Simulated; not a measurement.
# BaP2Ru2: a trial structure relaxed

Where does BaP2Ru2 go from the start given, structure listed in a database for this formula (I4/mmm, No. 139)?

Method: DFT PBE, scalar-relativistic, plane waves, PAW.

## 1. The structure to begin with

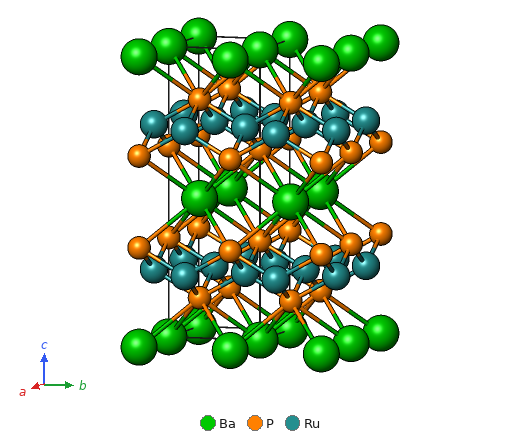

Start, viewed slightly off an axis; barium green, phosphorus orange, ruthenium teal. 2×2×1 cells are drawn. Atoms on the faces are drawn again on the opposite ones. The cell drawn here is the conventional one.

As a file:

```cif
data_structure
_symmetry_space_group_name_H-M 'I4/mmm'
_symmetry_Int_Tables_number 139
_cell_length_a 4.0367
_cell_length_b 4.0367
_cell_length_c 12.3093
_cell_angle_alpha 90.000
_cell_angle_beta 90.000
_cell_angle_gamma 90.000
_cell_volume 200.58
loop_
_atom_site_label
_atom_site_type_symbol
_atom_site_symmetry_multiplicity
_atom_site_Wyckoff_symbol
_atom_site_fract_x
_atom_site_fract_y
_atom_site_fract_z
_atom_site_occupancy
Ba1 Ba 2 a 0.00000 0.00000 0.00000 1
P1 P 4 e 0.50000 0.50000 0.15823 1
Ru1 Ru 4 d 0.00000 0.50000 0.25000 1
```

## 2. Quick check of gap, pressure and forces

input.yaml reads:

```yaml
crystal:
  lattice:
    - [-2.018371472, 2.018371472, 6.1546472309]
    - [2.018371472, -2.018371472, 6.1546472309]
    - [2.018371472, 2.018371472, -6.1546472309]
  atoms:
    - { symbol: Ba, position: [0.0, 0.0, 0.0] }
    - { symbol: P, position: [0.65823139, 0.65823139, 0.0] }
    - { symbol: P, position: [0.34176861, 0.34176861, 0.0] }
    - { symbol: Ru, position: [0.75, 0.25, 0.5] }
    - { symbol: Ru, position: [0.25, 0.75, 0.5] }
basis:
  ecutwfc: 420
kpoints:
  mp_grid: { grid: [6, 6, 6] }
hamiltonian:
  xc: pbe
scf:
  occupations: { method: gaussian, width: 0.1 }
  lower_state_search: "off"
output:
  forces: true
  stress: true
  eigenvalues: true
```

Run with:

```sh
$ dft run input.yaml --threads 1 --pin off --max-ram 2560MiB --backend cpu --events-out ev --progress --plain --runs-dir out
```

What it wrote (excerpt; [...] marks lines left out):

```text
[...]
SCF converged after 8 iterations
Free energy (F): -19223.061529 eV
[...]
E sigma→0 (E₀):  -19223.055873 eV
Entropy (-TS):   -0.011312 eV (-2.262 meV/atom)
Fermi energy:    13.214486 eV
[...]
--- Forces (eV/Å), atoms counted from 1 ---
  atom   1  Ba    -0.00000000     0.00000000     0.00000000
  atom   2  P      0.00000000     0.00000000    -0.39933559
  atom   3  P      0.00000000     0.00000000     0.39933559
  atom   4  Ru    -0.00000000     0.00000000     0.00000000
  atom   5  Ru    -0.00000000     0.00000000     0.00000000
[...]
--- Stress (GPa, compression-positive) ---
        1.983140       0.000000       0.000000
        0.000000       1.983140      -0.000000
        0.000000       0.000000       0.765763
  P = ⅓ Tr σ = 1.5773 GPa (15.773 kbar)
--- Band table (eV; the first three rows and the last of 30) ---
[...]
```

Wall time 8.3 s (1 thread of Intel Xeon at 2.70GHz, shared host); peak memory 0.43 GiB.

The probe gives pressure 1.6 GPa, largest force 0.40 eV/Å, gap on this mesh none (metal). The gap decides the next run's mesh: 14×14×14 points.

## 3. Full relaxation

input.yaml: that of step 2 with these lines changed.

```diff
@@ -14,3 +14,3 @@
 kpoints:
-  mp_grid: { grid: [6, 6, 6] }
+  mp_grid: { grid: [14, 14, 14] }
 hamiltonian:
@@ -19,3 +19,2 @@
   occupations: { method: gaussian, width: 0.1 }
-  lower_state_search: "off"
 output:
@@ -24 +23,6 @@
   eigenvalues: true
+relax:
+  adjacent_minimum: "off"
+  f_tol: 0.01
+  max_steps: 80
+  cell: { stress_tol: 0.05 }
```

Run with:

```sh
$ dft run input.yaml --threads 1 --pin off --max-ram 2560MiB --backend cpu --events-out ev --progress --plain --runs-dir out
```

What it wrote:

```text
Warning: RAYON_NUM_THREADS=1 ignored (pool sized by the plan → 1); use --threads N
basis.fft_grid_basis auto: the FFT boxes are laid along the combinations [[1, 0, 1], [0, 1, 1], [0, 0, 1]] of the cell's own vectors, 4.037, 4.037 and 6.784 Å long. The dense box has 27×27×48 points. Along the cell's own vectors, as sized, it would have 48×48×48, 3.16 times as many. Of the 16 symmetry operations that the crystal satisfies within crystal.symmetry.tolerance (time reversal apart; of a slab, those that keep its plane) the dense box along the cell's own vectors carries 16, and the one as laid loses 12 of those. basis.fft_grid_basis: typed keeps the cell's own vectors: state it where this run's energies or levels are differenced outside the engine with another run's, or held beside a run that keeps those vectors.
Engine: dft, x86_64-unknown-linux-gnu
Pseudopotentials: kind: paw
Pseudopotential: Ba, paw, valence charge 10, recommended cutoff 420 eV (normal), Ba.paw
Pseudopotential: P, paw, valence charge 5, recommended cutoff 420 eV (normal), P.paw
Pseudopotential: Ru, paw, valence charge 16, recommended cutoff 420 eV (normal), Ru.paw
Functional definition: PBE
  parameter kappa = 0.804
  parameter beta = 0.06672455060314922
  exchange = pbe_x(kappa = kappa, mu = beta*pi^2/3)
  correlation = pbe_c(beta = beta)
Crystal: 5 atoms, lattice volume = 100.292 Å³
Basis set: ecut = 420 eV, 1961 PW (Γ), FFT grids on a1+a3, a2+a3, a3, exchange–correlation on 54×54×96 points (8 copies of the dense FFT grid, shifted against one another)
Bands: 32, of which v1, the nominal top of the filled ones, is band 26 counted from 1 (25 counted from 0)
Symmetry: 16 space group operations
Space group: I4/mmm (ITA 139), of the structure as read, at distance tolerance 4.6e-5 Å
k-points: 244 of 2744
Non-local potential: Ba, projectors of the file, l = 0: 3, l = 1: 2, l = 2: 2, l = 3: 2
Non-local potential: P, projectors of the file, l = 0: 2, l = 1: 2, l = 2: 2
Non-local potential: Ru, projectors of the file, l = 0: 3, l = 1: 2, l = 2: 2, l = 3: 1
PAW form: soft (Blöchl's): semilocal exchange-correlation on the pseudo side does not see the compensation charge
PAW one-centre angular grid: Ba, 194 points (default); XC on 64 Gauss nodes
PAW one-centre angular grid: P, 110 points (default); XC on 64 Gauss nodes
PAW one-centre angular grid: Ru, 590 points (default); XC on 64 Gauss nodes
Initial density: superposition of atomic densities (neutral atoms: chi_scale 0, normalization atom), corrected by the library's trained network
Initial wavefunctions: pseudopotential atomic-orbital guess
Functional: x = pbe(κ = 0.804, μ = 0.2195149727645171), c = pbe(β = 0.06672455060314922)
SCF iter   1: F=—  HF=-19223.070766 eV  |F-HF|=—  |Δ(HF+E_count)|=         —  Δρ=2.80e-3  dr2=1.05e-2  ethr=1.77e-3  ⟨swp⟩=7.5  Hψ=37173  notcnv=0
preconditioner: auto → Kerker (q_TF=auto, 2.445 Å⁻¹)  [metal: Δε(μ)=0.005 eV  Ē_g=8.113 eV  σ=0.100 eV  W_gap=0.03  n_scr=32 (ndim 8)  ℏωp=21.6 eV  f_vac=0.000  D(μ)=1.70/eV (n_scr^D=10)]
SCF iter   2: F=—  HF=-19223.070587 eV  |F-HF|=—  |Δ(HF+E_count)|=   1.79e-4  Δρ=1.73e-3  dr2=2.74e-3  ethr=2.02e-5  ⟨swp⟩=2.0  Hψ=15717  notcnv=0  defer=1
SCF iter   3: F=—  HF=-19223.070553 eV  |F-HF|=—  |Δ(HF+E_count)|=   3.38e-5  Δρ=6.55e-4  dr2=1.04e-3  ethr=5.26e-6  ⟨swp⟩=2.5  Hψ=13783  notcnv=0  defer=1
SCF iter   4: F=—  HF=-19223.070511 eV  |F-HF|=—  |Δ(HF+E_count)|=   4.22e-5  Δρ=4.00e-4  dr2=3.20e-4  ethr=1.99e-6  ⟨swp⟩=1.0  Hψ=7486  notcnv=0  defer=1
SCF iter   5: F=—  HF=-19223.070479 eV  |F-HF|=—  |Δ(HF+E_count)|=   3.26e-5  Δρ=8.89e-5  dr2=2.33e-5  ethr=6.15e-7  ⟨swp⟩=2.1  Hψ=9456  notcnv=0  defer=1
SCF iter   6: F=—  HF=-19223.070498 eV  |F-HF|=—  |Δ(HF+E_count)|=   1.93e-5  Δρ=3.03e-5  dr2=3.08e-6  ethr=4.48e-8  ⟨swp⟩=2.0  Hψ=11188  notcnv=0  defer=1
SCF iter   7: F=—  HF=-19223.070498 eV  |F-HF|=—  |Δ(HF+E_count)|=   4.83e-7  Δρ=1.30e-5  dr2=4.45e-7  ethr=5.92e-9  ⟨swp⟩=2.1  Hψ=12526  notcnv=0  defer=1
SCF iter   8: F=-19223.070497 eV  HF=-19223.070498 eV  |F-HF|=5.30e-8  |Δ(HF+E_count)|=   4.95e-8  Δρ=5.51e-6  dr2=6.42e-8  ethr=1.92e-10  ⟨swp⟩=10.2  Hψ=40680  notcnv=0
SCF 1 converged in 8 iterations: F = -19223.070497 eV  dr2 = 6.42e-8
relax step   1: F+E_penalty+E_count = -19223.07049746 eV  Δ(F+E_penalty+E_count) = +0.000e0 eV  max|allowed force component| = 3.734e-1 eV/Å  Δτ_max = 0.0000 Å  P = +1.489 GPa  Ω = 100.292 Å³  (8 SCF iters, dr2 threshold 1.00e-7 eV, accepted)
Crystal: 5 atoms, lattice volume = 100.128 Å³
Basis set: ecut = 420 eV, 1953 PW (Γ), FFT grids on a1+a3, a2+a3, a3, exchange–correlation on 54×54×96 points (8 copies of the dense FFT grid, shifted against one another)
Initial density: handed on by an earlier stage of this run
Initial wavefunctions: those handed on with the density
iter 1 solved again at ethr=5.19e-6 eV; its pass at ethr=3.10e-3 eV (dr2=2.70e-3 eV) is discarded
SCF iter   1: F=—  HF=-19223.083796 eV  |F-HF|=—  |Δ(HF+E_count)|=         —  Δρ=1.31e-3  dr2=2.34e-3  ethr=5.19e-6  ⟨swp⟩=2.0  Hψ=48289  notcnv=0
preconditioner: auto → Kerker (q_TF=auto, 2.446 Å⁻¹)  [metal: Δε(μ)=0.015 eV  Ē_g=8.061 eV  σ=0.100 eV  W_gap=0.08  n_scr=32 (ndim 8)  ℏωp=21.6 eV  f_vac=0.000  D(μ)=1.70/eV (n_scr^D=10)]
SCF iter   2: F=—  HF=-19223.083448 eV  |F-HF|=—  |Δ(HF+E_count)|=   3.48e-4  Δρ=7.72e-4  dr2=9.22e-4  ethr=4.51e-6  ⟨swp⟩=1.0  Hψ=7812  notcnv=0
SCF iter   3: F=—  HF=-19223.083259 eV  |F-HF|=—  |Δ(HF+E_count)|=   1.89e-4  Δρ=1.81e-4  dr2=3.47e-5  ethr=1.77e-6  ⟨swp⟩=2.0  Hψ=11159  notcnv=0
SCF iter   4: F=—  HF=-19223.083285 eV  |F-HF|=—  |Δ(HF+E_count)|=   2.63e-5  Δρ=1.07e-4  dr2=1.80e-5  ethr=6.67e-8  ⟨swp⟩=2.0  Hψ=14089  notcnv=0
SCF iter   5: F=—  HF=-19223.083282 eV  |F-HF|=—  |Δ(HF+E_count)|=   3.53e-6  Δρ=1.96e-5  dr2=9.56e-7  ethr=3.46e-8  ⟨swp⟩=2.2  Hψ=11285  notcnv=0
SCF iter   6: F=-19223.083282 eV  HF=-19223.083282 eV  |F-HF|=5.63e-8  |Δ(HF+E_count)|=   3.53e-8  Δρ=6.19e-6  dr2=1.20e-7  ethr=9.62e-10  ⟨swp⟩=7.9  Hψ=41420  notcnv=0
SCF 2 converged in 6 iterations: F = -19223.083282 eV  dr2 = 1.20e-7
relax step   2: F+E_penalty+E_count = -19223.08328170 eV  Δ(F+E_penalty+E_count) = -1.278e-2 eV  max|allowed force component| = 2.176e-2 eV/Å  Δτ_max = 0.0232 Å  P = +0.315 GPa  Ω = 100.128 Å³  energy of the carried Pulay correction = +3.364e-5 eV  (6 SCF iters, dr2 threshold 5.00e-7 eV, accepted)
Crystal: 5 atoms, lattice volume = 100.467 Å³
Basis set: ecut = 420 eV, 1969 PW (Γ), FFT grids on a1+a3, a2+a3, a3, exchange–correlation on 54×54×96 points (8 copies of the dense FFT grid, shifted against one another)
iter 1 solved again at ethr=1.40e-6 eV; its pass at ethr=3.10e-3 eV (dr2=7.30e-4 eV) is discarded
SCF iter   1: F=—  HF=-19223.083518 eV  |F-HF|=—  |Δ(HF+E_count)|=         —  Δρ=5.86e-4  dr2=7.85e-4  ethr=1.40e-6  ⟨swp⟩=2.2  Hψ=39783  notcnv=0
preconditioner: auto → Kerker (q_TF=auto, 2.445 Å⁻¹)  [metal: Δε(μ)=0.011 eV  Ē_g=8.051 eV  σ=0.100 eV  W_gap=0.06  n_scr=32 (ndim 8)  ℏωp=21.6 eV  f_vac=0.000  D(μ)=1.69/eV (n_scr^D=10)]
SCF iter   2: F=—  HF=-19223.083432 eV  |F-HF|=—  |Δ(HF+E_count)|=   8.62e-5  Δρ=2.47e-4  dr2=1.85e-4  ethr=1.40e-6  ⟨swp⟩=1.0  Hψ=7814  notcnv=0
SCF iter   3: F=—  HF=-19223.083432 eV  |F-HF|=—  |Δ(HF+E_count)|=   3.89e-7  Δρ=5.69e-5  dr2=1.46e-5  ethr=3.56e-7  ⟨swp⟩=2.0  Hψ=10555  notcnv=0
SCF iter   4: F=—  HF=-19223.083429 eV  |F-HF|=—  |Δ(HF+E_count)|=   3.31e-6  Δρ=1.69e-5  dr2=1.09e-6  ethr=2.82e-8  ⟨swp⟩=2.1  Hψ=12655  notcnv=0
iter 5 did not close the SCF: its close was put off for the readings that it lacked (scf_convergence_deferred on its scf_iter line)
SCF iter   5: F=-19223.083428 eV  HF=-19223.083428 eV  |F-HF|=1.08e-9  |Δ(HF+E_count)|=   2.57e-7  Δρ=3.92e-6  dr2=2.44e-8  ethr=2.09e-9  ⟨swp⟩=2.0  Hψ=11759  notcnv=0
SCF iter   6: F=-19223.083428 eV  HF=-19223.083428 eV  |F-HF|=5.57e-10  |Δ(HF+E_count)|=   2.06e-9  Δρ=1.15e-6  dr2=1.85e-9  ethr=4.69e-11  ⟨swp⟩=5.1  Hψ=37153  notcnv=0
SCF 3 converged in 6 iterations: F = -19223.083428 eV  dr2 = 1.85e-9
relax step   3: F+E_penalty+E_count = -19223.08342832 eV  Δ(F+E_penalty+E_count) = -1.466e-4 eV  max|allowed force component| = 8.986e-3 eV/Å  Δτ_max = 0.0019 Å  P = -0.061 GPa  Ω = 100.467 Å³  energy of the carried Pulay correction = -3.593e-5 eV  (6 SCF iters, dr2 threshold 3.21e-7 eV, accepted)
Crystal: 5 atoms, lattice volume = 100.387 Å³
iter 1 solved again at ethr=1.02e-7 eV; its pass at ethr=3.10e-3 eV (dr2=5.31e-5 eV) is discarded
SCF iter   1: F=—  HF=-19223.083455 eV  |F-HF|=—  |Δ(HF+E_count)|=         —  Δρ=1.63e-4  dr2=5.48e-5  ethr=1.02e-7  ⟨swp⟩=2.1  Hψ=39779  notcnv=0
preconditioner: auto → Kerker (q_TF=auto, 2.445 Å⁻¹)  [metal: Δε(μ)=0.009 eV  Ē_g=8.051 eV  σ=0.100 eV  W_gap=0.05  n_scr=32 (ndim 8)  ℏωp=21.6 eV  f_vac=0.000  D(μ)=1.71/eV (n_scr^D=10)]
SCF iter   2: F=—  HF=-19223.083479 eV  |F-HF|=—  |Δ(HF+E_count)|=   2.38e-5  Δρ=6.82e-5  dr2=1.26e-5  ethr=1.02e-7  ⟨swp⟩=1.0  Hψ=7815  notcnv=0
SCF iter   3: F=—  HF=-19223.083474 eV  |F-HF|=—  |Δ(HF+E_count)|=   4.44e-6  Δρ=1.54e-5  dr2=1.03e-6  ethr=2.42e-8  ⟨swp⟩=1.9  Hψ=10389  notcnv=0
SCF iter   4: F=—  HF=-19223.083474 eV  |F-HF|=—  |Δ(HF+E_count)|=   2.25e-7  Δρ=4.51e-6  dr2=6.69e-8  ethr=1.98e-9  ⟨swp⟩=2.1  Hψ=12700  notcnv=0
iter 5 did not close the SCF: its close was put off for the readings that it lacked (scf_convergence_deferred on its scf_iter line)
SCF iter   5: F=-19223.083474 eV  HF=-19223.083474 eV  |F-HF|=2.02e-9  |Δ(HF+E_count)|=   1.76e-8  Δρ=1.39e-6  dr2=4.00e-9  ethr=1.29e-10  ⟨swp⟩=2.0  Hψ=11583  notcnv=0
SCF iter   6: F=-19223.083474 eV  HF=-19223.083474 eV  |F-HF|=2.91e-11  |Δ(HF+E_count)|=  2.40e-10  Δρ=3.66e-7  dr2=1.89e-10  ethr=7.69e-12  ⟨swp⟩=4.4  Hψ=38183  notcnv=0
SCF 4 converged in 6 iterations: F = -19223.083474 eV  dr2 = 1.89e-10
relax step   4: F+E_penalty+E_count = -19223.08347417 eV  Δ(F+E_penalty+E_count) = -4.584e-5 eV  max|allowed force component| = 1.748e-3 eV/Å  Δτ_max = 0.0011 Å  P = +0.004 GPa  Ω = 100.387 Å³  energy of the carried Pulay correction = -1.956e-5 eV  (6 SCF iters, dr2 threshold 1.73e-8 eV, accepted)
Basis set: ecut = 420 eV, 1969 PW (Γ), FFT grids on a1+a3, a2+a3, a3, exchange–correlation on 60×60×96 points (8 copies of the dense FFT grid, shifted against one another)
Initial wavefunctions: pseudopotential atomic-orbital guess (no wavefunctions were taken with the density)
iter 1 solved again at ethr=1.94e-6 eV; its pass at ethr=3.10e-3 eV (dr2=1.01e-3 eV) is discarded
SCF iter   1: F=—  HF=-19223.083545 eV  |F-HF|=—  |Δ(HF+E_count)|=         —  Δρ=1.82e-5  dr2=4.64e-8  ethr=1.94e-6  ⟨swp⟩=3.0  Hψ=57111  notcnv=0
eigensolver tolerance schedule: the retry pair's looser diagonalisation over-reported the residual by 21701.69 of it (diagonalisation noise at an unbounded share of the residual, at the tolerance the schedule requests for it); recorded, not acted on — ethr = c·dr2/N_el stays at c = 1.0e-1
preconditioner: auto → Kerker (q_TF=auto, 2.445 Å⁻¹)  [metal: Δε(μ)=0.009 eV  Ē_g=8.052 eV  σ=0.100 eV  W_gap=0.05  n_scr=32 (ndim 8)  ℏωp=21.6 eV  f_vac=0.000  D(μ)=1.70/eV (n_scr^D=10)]
SCF iter   2: F=—  HF=-19223.083545 eV  |F-HF|=—  |Δ(HF+E_count)|=   1.82e-7  Δρ=8.43e-6  dr2=9.77e-9  ethr=8.92e-11  ⟨swp⟩=4.0  Hψ=22523  notcnv=0
SCF iter   3: F=—  HF=-19223.083545 eV  |F-HF|=—  |Δ(HF+E_count)|=   6.92e-8  Δρ=1.86e-6  dr2=1.68e-9  ethr=1.88e-11  ⟨swp⟩=2.0  Hψ=14151  notcnv=0
SCF iter   4: F=—  HF=-19223.083545 eV  |F-HF|=—  |Δ(HF+E_count)|=   2.93e-9  Δρ=7.12e-7  dr2=2.71e-10  ethr=3.22e-12  ⟨swp⟩=1.9  Hψ=12897  notcnv=0
iter 5 did not close the SCF: its close was put off for the readings that it lacked (scf_convergence_deferred on its scf_iter line)
SCF iter   5: F=-19223.083545 eV  HF=-19223.083545 eV  |F-HF|=3.64e-12  |Δ(HF+E_count)|=  3.71e-10  Δρ=8.03e-8  dr2=9.89e-12  ethr=1.00e-12  ⟨swp⟩=1.4  Hψ=8801  notcnv=0
SCF iter   6: F=-19223.083545 eV  HF=-19223.083545 eV  |F-HF|=0.00e0  |Δ(HF+E_count)|=  3.64e-12  Δρ=2.20e-8  dr2=9.59e-13  ethr=1.00e-12  ⟨swp⟩=5.8  Hψ=36887  notcnv=0
SCF 5 converged in 6 iterations: F = -19223.083545 eV  dr2 = 9.59e-13
relax step   5: F+E_penalty+E_count = -19223.08354534 eV  Δ(F+E_penalty+E_count) = -7.118e-5 eV  max|allowed force component| = 1.655e-3 eV/Å  Δτ_max = 0.0000 Å  P = +0.003 GPa  Ω = 100.387 Å³  stress off target by 5.06e-3 GPa  SCF on the basis re-selected at this cell (its energy is not comparable with the rows above)  (6 SCF iters)
basis re-selected at this cell: Δ(F+E_penalty+E_count) = -7.118e-5 eV, ΔP = -0.001 GPa vs the last step (what re-selecting the basis moved, of the pressure what is left beyond the Pulay correction that the steps carried, after the strain that the cell walked since its last selection, with what the two solves' SCF thresholds leave and, on support functions, any second-order correction that the steps lacked; it is no measure of the basis error at this ecutwfc). The dense FFT grid was sized anew with the basis: this SCF ran on 30×30×48 points, the steps before it on 27×27×48, so part of this shift can come from that change (see relax.cell in the input reference). This SCF's stress stands 5.06e-3 GPa from its target on what of the cell is left free (relax.cell.stress_tol is 5.00e-2 GPa) and its largest allowed force component is 1.66e-3 eV/Å (relax.f_tol is 1.00e-2 eV/Å): within both
SCF converged after 6 iterations
Free energy (F): -19223.083545 eV
Harris-Foulkes:  -19223.083545 eV  (|F-HF|=0.00e0)
Internal energy: -19223.075031 eV  (E = F + TS)
E sigma→0 (E₀):  -19223.079288 eV
Entropy (-TS):   -0.008514 eV (-1.703 meV/atom)
Fermi energy:    13.137609 eV
--- Per-component energies (eV) ---
  E_band       = -369.438187
  E_kinetic    = 1348.791575
  E_local      = -5557.609847  (includes V_loc(G=0)·N_el)
  E_nonlocal   = 812.154062
  E_hartree    = 2132.294443
  E_xc         = -676.010180
  E_vxc        = -740.785457  (∫ρ·V_xc dr)
  E_paw        = -13287.626366  (= ΣΔE_a)
  E_vpaw       = -496.577028  (= ΣTr[D̂ρ^β])
  E_aug_tail   = -0.000364  (compensation charges beyond the density's cutoff)
  E_ewald      = -3995.068353
  E_smearing   = -0.008514  (= −TS)
  E_closure    = 0.000000  (closes the sum)
  Σ components = -19223.083545   (vs F -19223.083545, Δ=0.00e0)
--- Forces (eV/Å), atoms counted from 1 ---
  atom   1  Ba     0.00000000    -0.00000000    -0.00000000
  atom   2  P     -0.00000000    -0.00000000    -0.00165544
  atom   3  P      0.00000000    -0.00000000     0.00165544
  atom   4  Ru    -0.00000000     0.00000000     0.00000000
  atom   5  Ru     0.00000000     0.00000000    -0.00000000
  max |Σ_I F_I| component: 4.68e-17 eV/Å
--- Stress (GPa, compression-positive) ---
        0.001960       0.000000       0.000000
        0.000000       0.001960      -0.000000
        0.000000      -0.000000       0.005063
  P = ⅓ Tr σ = 0.0030 GPa (0.030 kbar)
--- Band table (eV; the first three rows and the last of 244) ---
  k-point 0: bands = ["-59.3454", "-59.2912", "-29.6124", "-29.6124", "-29.3323", "-29.3323", "-29.2491", "-29.1784", "-14.8107", "-0.2136", "0.1428", "0.1428", "1.0729", "2.4137", "7.4852", "8.2649", "8.2649", "8.5573", "8.8205", "9.8355", "9.8355", "11.8947", "12.2018", "12.7143", "13.1124", "13.1124", "13.7214", "14.4466", "15.8769", "16.4269", "16.4269", "16.5489"]
  k-point 1: bands = ["-59.3441", "-59.2925", "-29.6146", "-29.5973", "-29.3487", "-29.3308", "-29.2472", "-29.1801", "-14.8058", "-0.1944", "0.0594", "0.1143", "1.2002", "2.4188", "7.5803", "8.1498", "8.3276", "8.5361", "8.9402", "9.6884", "9.9069", "11.8317", "12.2364", "12.5773", "12.9515", "12.9579", "13.7837", "14.4766", "15.6731", "16.2985", "16.5374", "16.6095"]
  k-point 2: bands = ["-59.3403", "-59.2962", "-29.6208", "-29.5548", "-29.3944", "-29.3266", "-29.2421", "-29.1848", "-14.7923", "-0.1425", "-0.1037", "0.0356", "1.4903", "2.4347", "7.6389", "8.1289", "8.5054", "8.5335", "9.2053", "9.2690", "10.0358", "11.6931", "12.2481", "12.2726", "12.5524", "12.5997", "13.9377", "14.5592", "15.0275", "16.5073", "16.6029", "16.8007"]
  k-point 243: bands = ["-59.3454", "-59.2912", "-29.6124", "-29.6124", "-29.3323", "-29.3323", "-29.2491", "-29.1784", "-14.8092", "-0.5124", "0.1489", "0.1489", "1.8114", "2.0788", "7.4157", "8.1178", "8.1178", "8.3814", "8.8238", "9.9054", "9.9054", "11.4513", "12.7447", "12.9989", "13.4988", "13.4988", "13.7840", "14.4466", "14.8857", "16.5365", "16.5365", "17.5805"]
--- Relaxed structure (4 steps of the walk, 4 accepted, 1 SCFs on fresh bases) ---
  F+E_penalty+E_count = -19223.08354534 eV   max|allowed force component| = 1.655e-3 eV/Å   (the final SCF, on the basis selected at the relaxed cell)
  cell:  # Å, volume = 100.3872 Å³
    - [-2.0286328468559534, 2.0286328468559534, 6.098334293671821]
    - [2.0286328468559534, -2.0286328468559534, 6.098334293671821]
    - [2.0286328468559534, 2.0286328468559534, -6.098334293671821]
  atoms:
    - { symbol: Ba, position: [1.7615992140738195e-20, 1.7615992140738125e-20, -5.523923109967159e-35] }
    - { symbol: P, position: [0.6564067175174036, 0.6564067175174036, -5.275733953607026e-36] }
    - { symbol: P, position: [0.34359328248259635, 0.34359328248259635, 7.161873301469434e-36] }
    - { symbol: Ru, position: [0.75, 0.25000000000000006, 0.5] }
    - { symbol: Ru, position: [0.25000000000000006, 0.75, 0.5] }
```

It took 4.3 min on 1 thread of Intel Xeon at 2.70GHz, shared host; peak memory 0.84 GiB.

Relaxation path:

```
step  energy from step 1 (eV/cell)  largest force component (eV/Å)  pressure (GPa)  volume (Å³)
   1                        0.0000                          0.3734            1.49       100.29
   2                       -0.0128                          0.0218            0.31       100.13
   3                       -0.0129                          0.0090           -0.06       100.47
   4                       -0.0130                          0.0017            0.00       100.39
   5                       -0.0130                          0.0017            0.00       100.39
```

Step 1 is the start. Step 5 repeats the geometry before it on a plane-wave basis chosen anew for that cell, so its energy need not be comparable with the rows above.

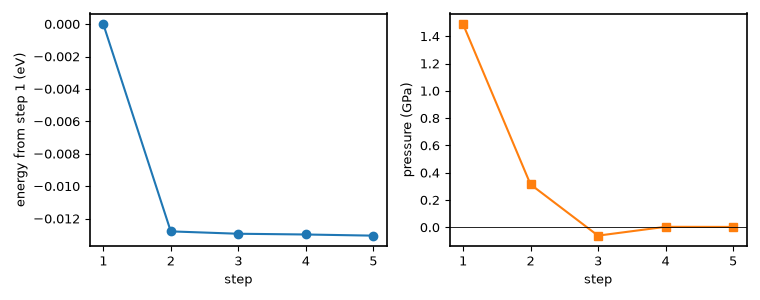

Energy and pressure along the relaxation.

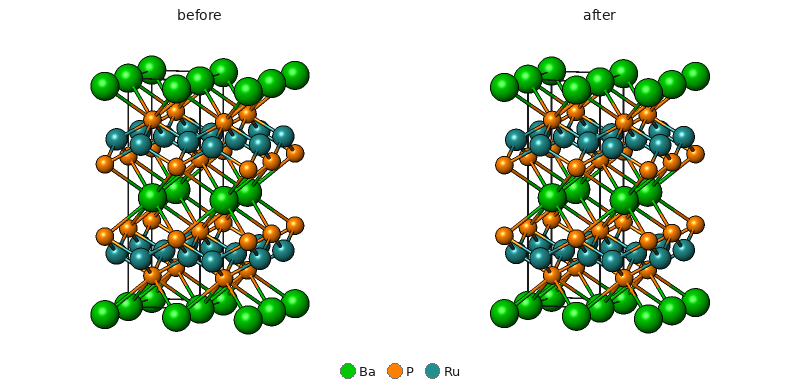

Before and after, at one scale.

Lengths and angles in the start's conventional setting:

|  | before | after | change |
| --- | --- | --- | --- |
| a (Å) | 4.037 | 4.057 | +0.5 % |
| b (Å) | 4.037 | 4.057 | +0.5 % |
| c (Å) | 12.309 | 12.197 | -0.9 % |
| volume (Å³/atom) | 20.06 | 20.08 | +0.1 % |
| shortest distance (Å) | 2.313 | 2.328 | +0.6 % |
| space group (0.01 Å) | I4/mmm | I4/mmm | same |

The run keeps the 16 symmetry operations of the start, so it could not have lowered the symmetry.

[end of part 1 of 2]
